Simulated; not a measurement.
## Geometry relaxation of AlFeSi53 (charge +1) (part 1 of 3)

- system: AlFeSi53 (defect cell, 55 atoms in the cell, total charge +1)
- method: DFT PBE, scalar-relativistic, plane waves, PAW, no spin polarisation

The structure derives from an entry of the Crystallography Open Database.

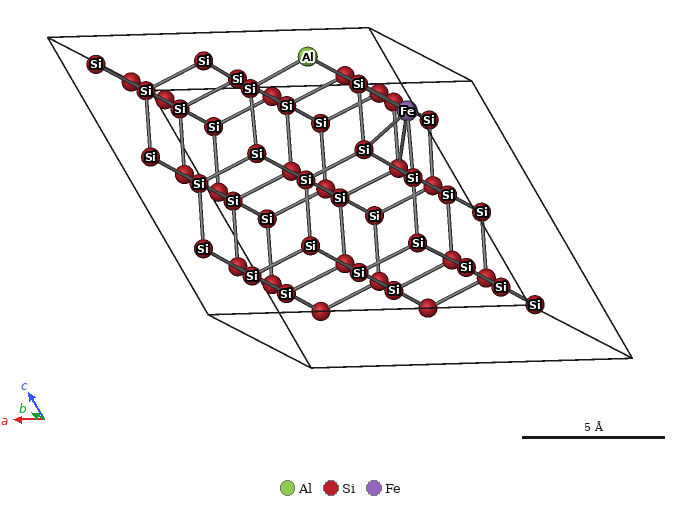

The input geometry (ball-and-stick view of the cell of the calculation, seen at an oblique angle). An atom can appear more than once, as a periodic image.

**Input**
```yaml
crystal:
  lattice:
    - [-8.2045149753, 8.2045149753, 0.0]
    - [0.0, 8.2045149753, -8.2045149753]
    - [-8.2045149753, 0.0, -8.2045149753]
  atoms:
    - { symbol: Al, position: [0.2558860194, 0.9198081526, 0.9200007865] }
    - { symbol: Si, position: [0.2491778524, 0.5852681582, 0.9158219545] }
    - { symbol: Si, position: [0.2493079342, 0.9159516506, 0.5851050904] }
    - { symbol: Si, position: [0.2505128006, 0.2484730024, 0.9168827537] }
    - { symbol: Si, position: [0.2502351211, 0.5818369984, 0.5820132823] }
    - { symbol: Si, position: [0.2504454023, 0.916670853, 0.2489158519] }
    - { symbol: Si, position: [0.2494314922, 0.2509338455, 0.5827864711] }
    - { symbol: Si, position: [0.2493922107, 0.5826219953, 0.2510906451] }
    - { symbol: Si, position: [0.2497000306, 0.2500412811, 0.2500398728] }
    - { symbol: Si, position: [0.5825239617, 0.9166927473, 0.916795654] }
    - { symbol: Si, position: [0.5844318867, 0.5826573981, 0.9160033077] }
    - { symbol: Si, position: [0.5844825343, 0.9159411593, 0.5827391123] }
    - { symbol: Si, position: [0.5833285879, 0.2501509202, 0.9163750091] }
    - { symbol: Si, position: [0.5834988999, 0.5829355998, 0.5829658474] }
    - { symbol: Si, position: [0.5832702614, 0.9163876397, 0.2501156427] }
    - { symbol: Si, position: [0.5830884494, 0.2496647207, 0.582789035] }
    - { symbol: Si, position: [0.5831820678, 0.5826361886, 0.2497763574] }
    - { symbol: Si, position: [0.5831667523, 0.2499649312, 0.2498622388] }
    - { symbol: Si, position: [0.9184065882, 0.9160871373, 0.91607756] }
    - { symbol: Si, position: [0.9153121124, 0.5817138304, 0.9169024363] }
    - { symbol: Si, position: [0.9152384461, 0.9168725021, 0.5817955765] }
    - { symbol: Si, position: [0.9161889878, 0.2509859314, 0.9160721612] }
    - { symbol: Si, position: [0.9162283603, 0.5827768395, 0.5828596984] }
    - { symbol: Si, position: [0.9161620362, 0.9159601825, 0.2511303082] }
    - { symbol: Si, position: [0.9163199696, 0.2500664161, 0.5830367195] }
    - { symbol: Si, position: [0.9163276405, 0.5829835437, 0.2501775586] }
    - { symbol: Si, position: [0.9162226411, 0.2496373832, 0.2497103094] }
    - { symbol: Si, position: [0.1643050753, 0.8285044933, 0.1743477343] }
    - { symbol: Si, position: [0.1657241374, 0.5006746399, 0.1661327566] }
    - { symbol: Si, position: [0.1674779273, 0.8371388076, 0.8336070333] }
    - { symbol: Si, position: [0.1659676708, 0.166940501, 0.1671070218] }
    - { symbol: Si, position: [0.1671278233, 0.4964981103, 0.8339849527] }
    - { symbol: Si, position: [0.1670243204, 0.8338810594, 0.496831547] }
    - { symbol: Si, position: [0.1610567923, 0.1745410031, 0.8310774259] }
    - { symbol: Si, position: [0.165788989, 0.4990359193, 0.4991432887] }
    - { symbol: Si, position: [0.1657194388, 0.1662447319, 0.5006459937] }
    - { symbol: Si, position: [0.5005986344, 0.8323820836, 0.1670218342] }
    - { symbol: Si, position: [0.4994788456, 0.5000230835, 0.1661207469] }
    - { symbol: Si, position: [0.5086292571, 0.828355846, 0.8311479367] }
    - { symbol: Si, position: [0.4998183152, 0.1665601632, 0.1665075968] }
    - { symbol: Si, position: [0.4994149139, 0.5007488874, 0.8323773481] }
    - { symbol: Si, position: [0.4995155802, 0.8323758416, 0.5007231602] }
    - { symbol: Si, position: [0.5006477125, 0.1669365259, 0.8325271259] }
    - { symbol: Si, position: [0.500091846, 0.4999339905, 0.4999903761] }
    - { symbol: Si, position: [0.4995217373, 0.1661112061, 0.4999036884] }
    - { symbol: Si, position: [0.8338543282, 0.832448338, 0.1663512375] }
    - { symbol: Si, position: [0.8333380233, 0.4999217271, 0.166832007] }
    - { symbol: Si, position: [0.8303263578, 0.8338006558, 0.833773101] }
    - { symbol: Si, position: [0.8331823242, 0.1661522209, 0.1662151806] }
    - { symbol: Si, position: [0.8323245075, 0.499016011, 0.8324550275] }
    - { symbol: Si, position: [0.8323300159, 0.8324014725, 0.4990622501] }
    - { symbol: Si, position: [0.8338713825, 0.166349547, 0.8324596054] }
    - { symbol: Si, position: [0.8330423734, 0.4996112789, 0.4997253578] }
    - { symbol: Si, position: [0.8332591747, 0.1668132795, 0.499952558] }
    - { symbol: Fe, position: [0.0847887211, 0.7507265134, 0.7511243513] }
  host:
    lattice:
      - [0.0, 2.7348383251, 2.7348383251]
      - [2.7348383251, 0.0, 2.7348383251]
      - [2.7348383251, 2.7348383251, 0.0]
    atoms:
      - { symbol: Si, position: [0.75, 0.75, 0.75] }
      - { symbol: Si, position: [0.5, 0.5, 0.5] }
total_charge: 1
basis:
  ecutwfc: 420
  xc_grid: 2
kpoints:
  mp_grid: { grid: [2, 2, 2], shift: [0.0, 0.0, 0.0] }
hamiltonian:
  xc: pbe
scf:
  occupations: { method: gaussian, width: 0.01 }
output:
  forces: true
  stress: false
  eigenvalues: true
  charged_corrections:
    defect_position: [0.25, 0.91666667, 0.91666667]
    epsilon: [[12.9813, 0.0, 0.0], [0.0, 12.9813, 0.0], [0.0, 0.0, 12.9813]]
  write_density: true
  write_potential: true
  elf: true
  volumetric_format: npy
relax:
  adjacent_minimum: "off"
  f_tol: 0.025
  max_steps: 60
```

Run as:
```bash
dft run input.yaml --threads 4 --pin off --max-ram 10240MiB --backend cpu --events-out ev --progress --plain --runs-dir out
```

**Log**
```
Engine: dft, aarch64-unknown-linux-gnu
Pseudopotentials: kind: paw
Pseudopotential: Al, paw, valence charge 3, recommended cutoff 420 eV (normal), Al.paw
Pseudopotential: Si, paw, valence charge 4, recommended cutoff 420 eV (normal), Si.paw
Pseudopotential: Fe, paw, valence charge 16, recommended cutoff 420 eV (normal), Fe.paw
Functional definition: PBE
  parameter kappa = 0.804
  parameter beta = 0.06672455060314922
  exchange = pbe_x(kappa = kappa, mu = beta*pi^2/3)
  correlation = pbe_c(beta = beta)
Crystal: 55 atoms, lattice volume = 1104.559 Å³
Basis set: ecut = 420 eV, 21595 PW (Γ), exchange–correlation on 160×160×160 points (8 copies of the dense FFT grid, shifted against one another)
Bands: 170, of which v1, the nominal top of the filled ones, is band 115 counted from 1 (114 counted from 0)
Symmetry: 1 space group operations
Space group: P1 (ITA 1), of the structure as read, at distance tolerance 1.0e-4 Å
k-points: 8
Non-local potential: Al, projectors of the file, l = 0: 2, l = 1: 2, l = 2: 1
Non-local potential: Si, projectors of the file, l = 0: 2, l = 1: 2, l = 2: 2
Non-local potential: Fe, projectors of the file, l = 0: 3, l = 1: 2, l = 2: 3, l = 3: 1
PAW form: soft (Blöchl's): semilocal exchange-correlation on the pseudo side does not see the compensation charge
PAW one-centre angular grid: Al, 110 points (default); XC on 64 Gauss nodes
PAW one-centre angular grid: Si, 110 points (default); XC on 64 Gauss nodes
PAW one-centre angular grid: Fe, 590 points (default); XC on 64 Gauss nodes
Initial density: superposition of atomic densities (neutral atoms scaled as one to the charged cell's electrons: chi_scale 0, normalization atom), corrected by the library's trained network
Initial wavefunctions: pseudopotential atomic-orbital guess
Functional: x = pbe(κ = 0.804, μ = 0.2195149727645171), c = pbe(β = 0.06672455060314922)
SCF iter   1: F=—  HF=-38720.332129 eV  |F-HF|=—  |Δ(HF+E_count)|=         —  Δρ=4.53e-2  dr2=3.32e1  ethr=1.77e-3  ⟨swp⟩=6.2  Hψ=6334  notcnv=0  defer=189
preconditioner: auto → Resta (q_TF=auto, 2.100 Å⁻¹)  ε∞=5.7  [insulator: Δε(μ)=0.012 eV  Ē_g=7.657 eV  σ=0.010 eV  W_gap=0.59  n_scr=168 (ndim 8)  ℏωp=16.6 eV  f_vac=0.000  D(μ)=20.31/eV (n_scr^D=112)  ε∞_Penn≈5.7]
SCF iter   2: F=—  HF=-38719.280913 eV  |F-HF|=—  |Δ(HF+E_count)|=    1.05e0  Δρ=7.44e-3  dr2=2.60e-1  ethr=1.77e-3  ⟨swp⟩=3.0  Hψ=2571  notcnv=0  defer=361
SCF iter   3: F=—  HF=-38719.234343 eV  |F-HF|=—  |Δ(HF+E_count)|=   4.66e-2  Δρ=3.32e-3  dr2=1.17e-1  ethr=1.13e-4  ⟨swp⟩=2.4  Hψ=1946  notcnv=0  defer=385
SCF iter   4: F=—  HF=-38719.231146 eV  |F-HF|=—  |Δ(HF+E_count)|=   3.20e-3  Δρ=1.63e-3  dr2=1.48e-2  ethr=5.10e-5  ⟨swp⟩=2.0  Hψ=1089  notcnv=0  defer=385
SCF iter   5: F=—  HF=-38719.229401 eV  |F-HF|=—  |Δ(HF+E_count)|=   1.74e-3  Δρ=5.28e-4  dr2=1.66e-3  ethr=6.43e-6  ⟨swp⟩=2.6  Hψ=2338  notcnv=0  defer=385
SCF iter   6: F=—  HF=-38719.229184 eV  |F-HF|=—  |Δ(HF+E_count)|=   2.17e-4  Δρ=1.64e-4  dr2=1.65e-4  ethr=7.23e-7  ⟨swp⟩=2.0  Hψ=1941  notcnv=0  defer=385
SCF iter   7: F=—  HF=-38719.229174 eV  |F-HF|=—  |Δ(HF+E_count)|=   9.79e-6  Δρ=6.75e-5  dr2=1.78e-5  ethr=7.18e-8  ⟨swp⟩=2.0  Hψ=1895  notcnv=0  defer=385
SCF iter   8: F=-38719.229171 eV  HF=-38719.229172 eV  |F-HF|=8.77e-7  |Δ(HF+E_count)|=   2.14e-6  Δρ=1.57e-5  dr2=3.33e-6  ethr=6.79e-9  ⟨swp⟩=19.4  Hψ=12555  notcnv=0
SCF 1 converged in 8 iterations: F = -38719.229171 eV  dr2 = 3.33e-6
  greatest PAW one-centre occupation: 1.001 electrons in one spin orbital (limit 2), on the Fe atom at site 54 (counted from 0), in its partial waves of l = 1
relax step   1: F+E_penalty+E_count = -38719.22917135 eV  Δ(F+E_penalty+E_count) = +0.000e0 eV  max|allowed force component| = 2.772e-1 eV/Å  Δτ_max = 0.0000 Å  (8 SCF iters, dr2 threshold 1.56e-5 eV, accepted)
Initial density: handed on by an earlier stage of this run
Initial wavefunctions: those handed on with the density
iter 1 solved again at ethr=1.48e-5 eV; its pass at ethr=3.10e-3 eV (dr2=3.40e-2 eV) is discarded
SCF iter   1: F=—  HF=-38719.265121 eV  |F-HF|=—  |Δ(HF+E_count)|=         —  Δρ=1.29e-3  dr2=3.44e-2  ethr=1.48e-5  ⟨swp⟩=1.9  Hψ=3316  notcnv=0  defer=384
preconditioner: auto → Resta (q_TF=auto, 2.100 Å⁻¹)  ε∞=5.7  [insulator: Δε(μ)=0.112 eV  Ē_g=7.640 eV  σ=0.010 eV  W_gap=1.00  n_scr=168 (ndim 8)  ℏωp=16.6 eV  f_vac=0.000  D(μ)=0.00/eV (n_scr^D=0)  ε∞_Penn≈5.7]
SCF iter   2: F=—  HF=-38719.263024 eV  |F-HF|=—  |Δ(HF+E_count)|=   2.10e-3  Δρ=7.20e-4  dr2=9.28e-3  ethr=1.48e-5  ⟨swp⟩=2.0  Hψ=988  notcnv=0  defer=384
SCF iter   3: F=—  HF=-38719.262568 eV  |F-HF|=—  |Δ(HF+E_count)|=   4.56e-4  Δρ=3.12e-4  dr2=3.31e-4  ethr=4.04e-6  ⟨swp⟩=2.6  Hψ=1485  notcnv=0  defer=384
SCF iter   4: F=—  HF=-38719.262927 eV  |F-HF|=—  |Δ(HF+E_count)|=   3.59e-4  Δρ=9.65e-5  dr2=5.63e-5  ethr=1.44e-7  ⟨swp⟩=2.0  Hψ=1901  notcnv=0  defer=384
iter 5 did not close the SCF: its close was put off for the readings that it lacked (scf_convergence_deferred on its scf_iter line)
SCF iter   5: F=-38719.262919 eV  HF=-38719.262920 eV  |F-HF|=1.00e-6  |Δ(HF+E_count)|=   6.99e-6  Δρ=2.36e-5  dr2=4.44e-6  ethr=2.45e-8  ⟨swp⟩=2.4  Hψ=1634  notcnv=0  defer=384
SCF iter   6: F=-38719.262921 eV  HF=-38719.262921 eV  |F-HF|=8.08e-8  |Δ(HF+E_count)|=   4.25e-7  Δρ=6.13e-6  dr2=4.94e-7  ethr=1.93e-9  ⟨swp⟩=14.6  Hψ=11083  notcnv=0
SCF 2 converged in 6 iterations: F = -38719.262921 eV  dr2 = 4.94e-7
relax step   2: F+E_penalty+E_count = -38719.26292086 eV  Δ(F+E_penalty+E_count) = -3.375e-2 eV  max|allowed force component| = 7.686e-2 eV/Å  Δτ_max = 0.0198 Å  (6 SCF iters, dr2 threshold 4.80e-6 eV, accepted)
SCF iter   1: F=—  HF=-38719.269914 eV  |F-HF|=—  |Δ(HF+E_count)|=         —  Δρ=1.06e-3  dr2=9.68e-3  ethr=1.28e-4  ⟨swp⟩=3.0  Hψ=2513  notcnv=0  defer=384
preconditioner: auto → Resta (q_TF=auto, 2.100 Å⁻¹)  ε∞=5.7  [insulator: Δε(μ)=0.133 eV  Ē_g=7.640 eV  σ=0.010 eV  W_gap=1.00  n_scr=168 (ndim 8)  ℏωp=16.6 eV  f_vac=0.000  D(μ)=0.00/eV (n_scr^D=0)  ε∞_Penn≈5.7]
SCF iter   2: F=—  HF=-38719.268777 eV  |F-HF|=—  |Δ(HF+E_count)|=   1.14e-3  Δρ=5.59e-4  dr2=2.44e-3  ethr=4.21e-6  ⟨swp⟩=2.0  Hψ=1631  notcnv=0  defer=384
SCF iter   3: F=—  HF=-38719.268602 eV  |F-HF|=—  |Δ(HF+E_count)|=   1.76e-4  Δρ=1.76e-4  dr2=1.04e-4  ethr=1.06e-6  ⟨swp⟩=2.0  Hψ=1610  notcnv=0  defer=384
SCF iter   4: F=—  HF=-38719.268567 eV  |F-HF|=—  |Δ(HF+E_count)|=   3.52e-5  Δρ=6.31e-5  dr2=1.88e-5  ethr=4.53e-8  ⟨swp⟩=2.0  Hψ=1896  notcnv=0  defer=384
SCF iter   5: F=—  HF=-38719.269000 eV  |F-HF|=—  |Δ(HF+E_count)|=   4.33e-4  Δρ=1.58e-5  dr2=1.76e-6  ethr=8.17e-9  ⟨swp⟩=2.0  Hψ=1896  notcnv=0  defer=384
SCF iter   6: F=—  HF=-38719.269000 eV  |F-HF|=—  |Δ(HF+E_count)|=   2.44e-7  Δρ=3.59e-6  dr2=1.16e-7  ethr=7.65e-10  ⟨swp⟩=2.2  Hψ=1483  notcnv=0  defer=384
SCF iter   7: F=-38719.269000 eV  HF=-38719.269000 eV  |F-HF|=2.98e-9  |Δ(HF+E_count)|=   5.73e-8  Δρ=9.05e-7  dr2=8.57e-9  ethr=4.35e-11  ⟨swp⟩=15.4  Hψ=10066  notcnv=0
SCF 3 converged in 7 iterations: F = -38719.269000 eV  dr2 = 8.57e-9
relax step   3: F+E_penalty+E_count = -38719.26900011 eV  Δ(F+E_penalty+E_count) = -6.079e-3 eV  max|allowed force component| = 1.829e-2 eV/Å  Δτ_max = 0.0284 Å  (7 SCF iters, accepted)
SCF iter   1: F=—  HF=-38719.268909 eV  |F-HF|=—  |Δ(HF+E_count)|=         —  Δρ=2.49e-4  dr2=6.66e-4  ethr=2.07e-6  ⟨swp⟩=3.4  Hψ=3450  notcnv=0  defer=384
preconditioner: auto → Resta (q_TF=auto, 2.100 Å⁻¹)  ε∞=5.7  [insulator: Δε(μ)=0.134 eV  Ē_g=7.640 eV  σ=0.010 eV  W_gap=1.00  n_scr=168 (ndim 8)  ℏωp=16.6 eV  f_vac=0.000  D(μ)=0.00/eV (n_scr^D=0)  ε∞_Penn≈5.7]
SCF iter   2: F=—  HF=-38719.268851 eV  |F-HF|=—  |Δ(HF+E_count)|=   5.79e-5  Δρ=1.22e-4  dr2=1.46e-4  ethr=2.89e-7  ⟨swp⟩=1.0  Hψ=1568  notcnv=0  defer=384
SCF iter   3: F=—  HF=-38719.268847 eV  |F-HF|=—  |Δ(HF+E_count)|=   4.82e-6  Δρ=2.04e-5  dr2=2.28e-6  ethr=6.36e-8  ⟨swp⟩=2.1  Hψ=1502  notcnv=0  defer=384
SCF iter   4: F=—  HF=-38719.269270 eV  |F-HF|=—  |Δ(HF+E_count)|=   4.24e-4  Δρ=1.84e-5  dr2=9.90e-7  ethr=9.90e-10  ⟨swp⟩=2.0  Hψ=1896  notcnv=0  defer=384
iter 5 did not close the SCF: its close was put off for the readings that it lacked (scf_convergence_deferred on its scf_iter line)
SCF iter   5: F=-38719.269270 eV  HF=-38719.269270 eV  |F-HF|=3.35e-9  |Δ(HF+E_count)|=   2.79e-7  Δρ=2.41e-6  dr2=4.07e-8  ethr=4.30e-10  ⟨swp⟩=2.0  Hψ=1896  notcnv=0  defer=384
SCF iter   6: F=-38719.269270 eV  HF=-38719.269270 eV  |F-HF|=1.76e-9  |Δ(HF+E_count)|=   9.49e-9  Δρ=6.95e-7  dr2=4.51e-9  ethr=1.77e-11  ⟨swp⟩=11.0  Hψ=9147  notcnv=0
SCF 4 converged in 6 iterations: F = -38719.269270 eV  dr2 = 4.51e-9
relax step   4: F+E_penalty+E_count = -38719.26927023 eV  Δ(F+E_penalty+E_count) = -2.701e-4 eV  max|allowed force component| = 5.455e-3 eV/Å  Δτ_max = 0.0038 Å  (6 SCF iters, accepted)
```

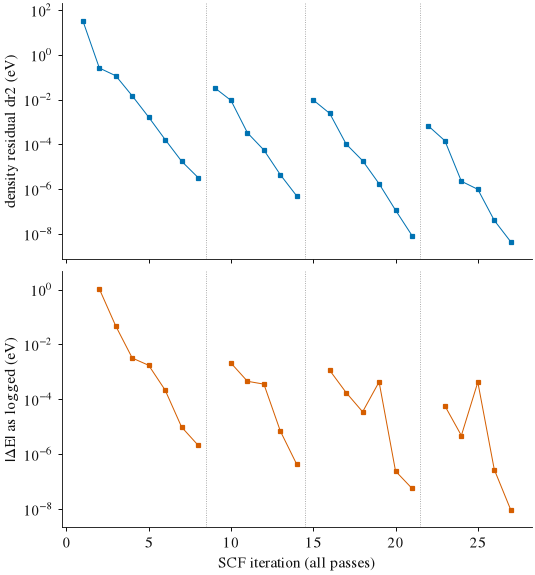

Convergence of the self-consistent field: density residual dr2 and size of the energy change against the SCF iteration. The dotted lines part the SCF passes of the relaxation: geometry steps, rejected trials and re-solves on a re-selected basis. The passes take 8, 6, 7 and 6 iterations.

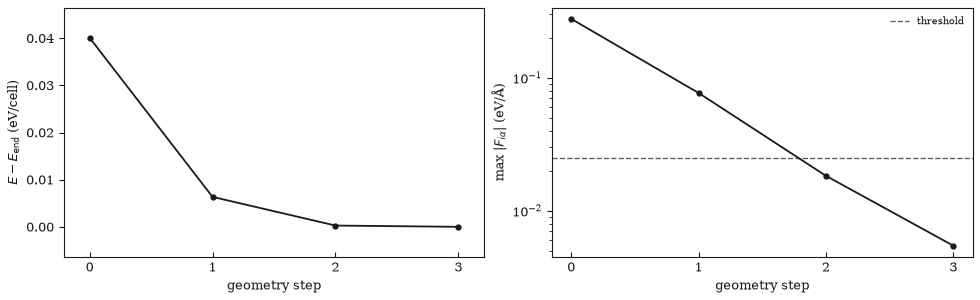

Progress of the relaxation, step by step (the first geometry is step 0 here and step 1 in the log).

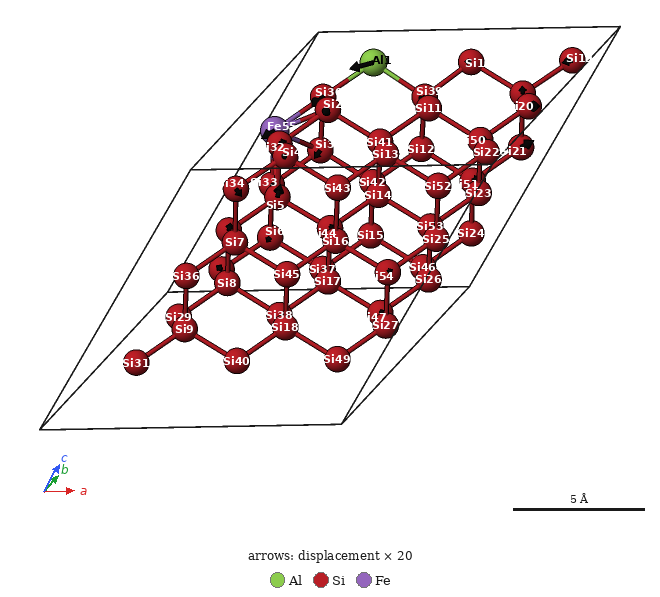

The starting structure with the displacements as black arrows, magnified 20 times (ball-and-stick view of the cell of the calculation, seen at an oblique angle). The largest move is that of Al1, 0.050 Å. By element the largest moves are Al 0.050 Å, Si 0.044 Å, Fe 0.032 Å. The cell doesn't change. Among the contacts that change: Si20–Fe55 2.777 → 2.730 Å, Si5–Fe55 2.773 → 2.730 Å, Si19–Si48 2.394 → 2.364 Å, Al1–Si39 2.397 → 2.423 Å. After 3 geometry steps the energy has fallen by 40.1 meV per cell of the calculation. Largest force component: 0.28 eV/Å at the start, 0.0055 eV/Å at the end. (Atoms are counted from 1 in the order of the input.)

```
SCF converged after 6 iterations
Free energy (F): -38719.269270 eV
Harris-Foulkes:  -38719.269270 eV  (|F-HF|=1.76e-9)
Internal energy: -38719.269270 eV  (E = F + TS)
E sigma→0 (E₀):  -38719.269270 eV
Fermi energy:    6.296072 eV
--- Per-component energies (eV) ---
  E_band       = -151.160418
  E_kinetic    = 2494.591283
  E_local      = -6472.805318  (includes V_loc(G=0)·N_el)
  E_nonlocal   = 1597.918353
  E_hartree    = 2651.418275
  E_xc         = -3067.687722
  E_vxc        = -2638.867715  (∫ρ·V_xc dr)
  E_paw        = -29010.887430  (= ΣΔE_a)
  E_vpaw       = -434.835915  (= ΣTr[D̂ρ^β])
  E_aug_tail   = 0.001095  (compensation charges beyond the density's cutoff)
  E_ewald      = -6911.817806
  E_smearing   = -0.000000  (= −TS)
  E_closure    = -0.000000  (closes the sum)
  E_deformation_potential = 12.594535  (in the stress; not in F)
  Σ components = -38719.269270   (vs F -38719.269270, Δ=0.00e0)
```

Cost: the PBE relaxation behind this (55 atoms in its input) took 2.7 min on 4 threads of Arm Neoverse V1, with a peak memory of 4.8 GiB. The machine was shared, so the time is rough. The program was a development build.
